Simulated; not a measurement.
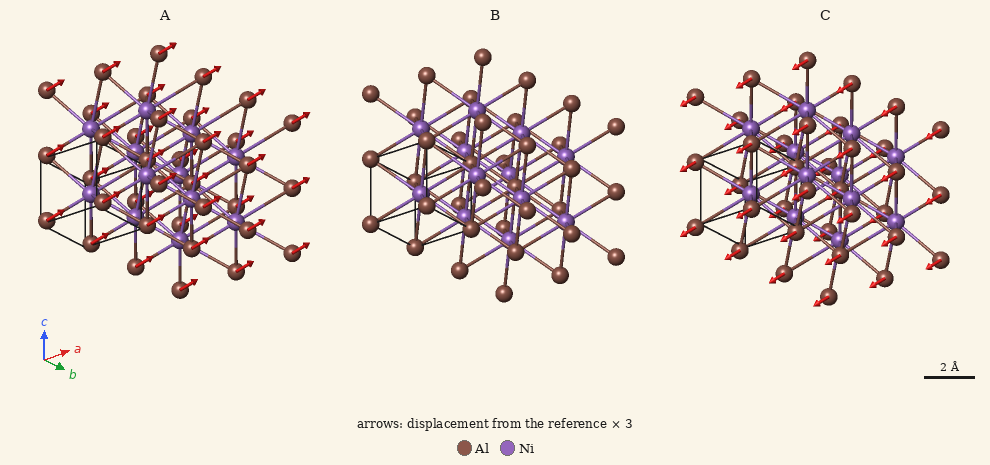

Energy scan for a crystal of AlNi (Pm-3m), in which the whole Al sublattice is shifted rigidly, towards the nearest copy of atom 2 (Ni) at 2.495 Å, all else fixed. The picture is a ball-and-stick view of the cell of the calculation, repeated 2 × 3 × 2 with one cell outlined, seen from a free direction. Red arrows: displacements from the reference.

Computed with DFT PBE, scalar-relativistic, plane waves, PAW. (plane-wave cutoff 420 eV; k-point mesh 16 × 16 × 16; occupations gaussian; smearing width 0.15 eV; no spin polarisation). Energies (free energies at the smearing named) are counted from the cell as listed in its source, which wasn't relaxed.

> Order these geometries by energy, lowest first.

Lowest first: B (the displacement 0.00 Å, 0.0 meV/cell), C (the displacement 0.2625 Å, 221.6 meV/cell), A (the displacement −0.30 Å, 296.2 meV/cell). Over the whole scan: the lowest computed point lies at the displacement 0.00 Å (0.0 meV/cell). A fit over the points gives a curvature at zero of about 6 eV/Å² per cell. The well is symmetric. At the highest point the shortest interatomic distance is 2.19 Å, against 2.50 Å in the reference. The distortion takes the space group from Pm-3m to R3m.

Cost: 9 of the runs behind this (PBE single point; inputs of 2 atoms) took 9.7 to 27 s of wall time each (median 21 s), on one thread of Intel Xeon at 2.5 GHz (Skylake/Cascade Lake). Launch command: `dft run input.yaml --threads 1 --pin off --max-ram 2560MiB --backend cpu --events-out ev --progress --plain --runs-dir out`. The hosts were shared with other jobs. The program was a development build.
